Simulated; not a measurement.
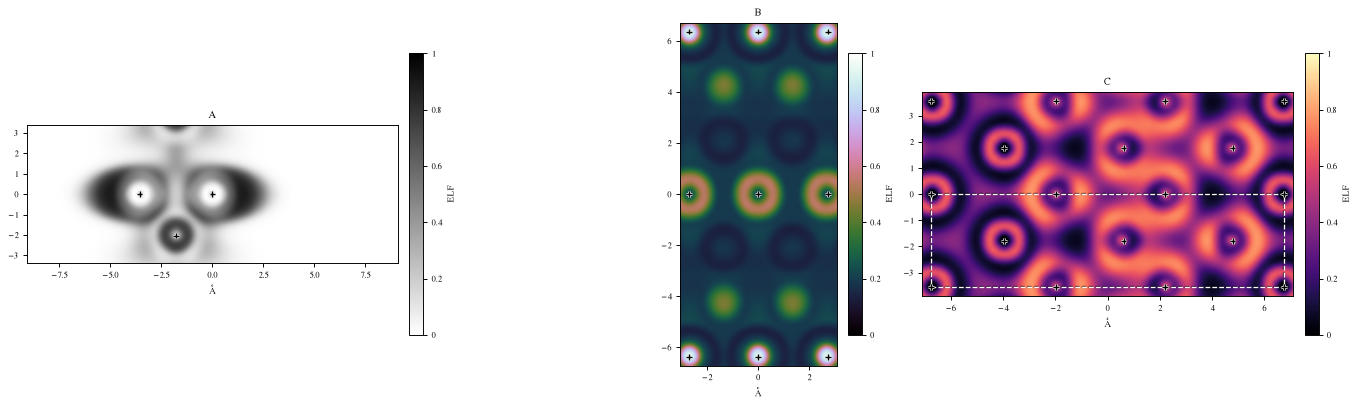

The ELF of 3 systems, each on a plane through atoms (crosses mark nuclei in the plane).

Theory: Kohn-Sham DFT of a periodic cell, PBE0, built-in PAW.

System 1: TiSi₂, the (100) plane of the conventional cell. Space group Cmcm; a structure from a database of computed crystals, not necessarily the ambient phase; computed pressure about −2 GPa in this cell.

System 2: CuPd, the (100) plane of the conventional cell. Space group R-3m; a structure from a database of computed crystals, not necessarily the ambient phase.

```xyz
6
Lattice="2.7271 0.0000 0.0000 -1.3635 2.3617 0.0000 0.0000 0.0000 12.7407" Properties=species:S:1:pos:R:3 pbc="T T T"
Pd    0.0000    1.5745    2.1235
Pd    0.0000    0.0000    6.3703
Pd    1.3636    0.7872   10.6172
Cu    0.0000    0.0000    0.0000
Cu    1.3636    0.7872    4.2469
Cu    0.0000    1.5745    8.4938
```

System 3: Te₂Mo, the (110) plane of the conventional cell. Space group P-6m2; a structure from a database of computed crystals, not necessarily the ambient phase.

Q: Which map belongs to which system?

A: Panel A is system 3, Te₂Mo: the plane holds Te and Mo. Te–Mo (2.70 Å): the ELF is about 0.60 at the midpoint. Panel B is system 2, CuPd: the plane holds Pd and Cu. Pd–Pd (2.73 Å): the ELF is about 0.20 at the midpoint: no localised pair shows between them. Panel C is system 1, TiSi₂: the plane holds Ti and Si. Si–Si (2.38 Å): the ELF peaks at about 0.70 between the atoms.

Wall time of the runs: PBE0 single point (2 runs, 2 to 6 atoms), 73 s to 1.8 min each; PBE0 cell relaxation (3 atoms), 2.2 min. They ran on one NVIDIA H100 GPU, with 2 threads of AMD EPYC 7R13 (Zen 3). This isn't a like-for-like benchmark. The hosts were shared, and the program was a development build.
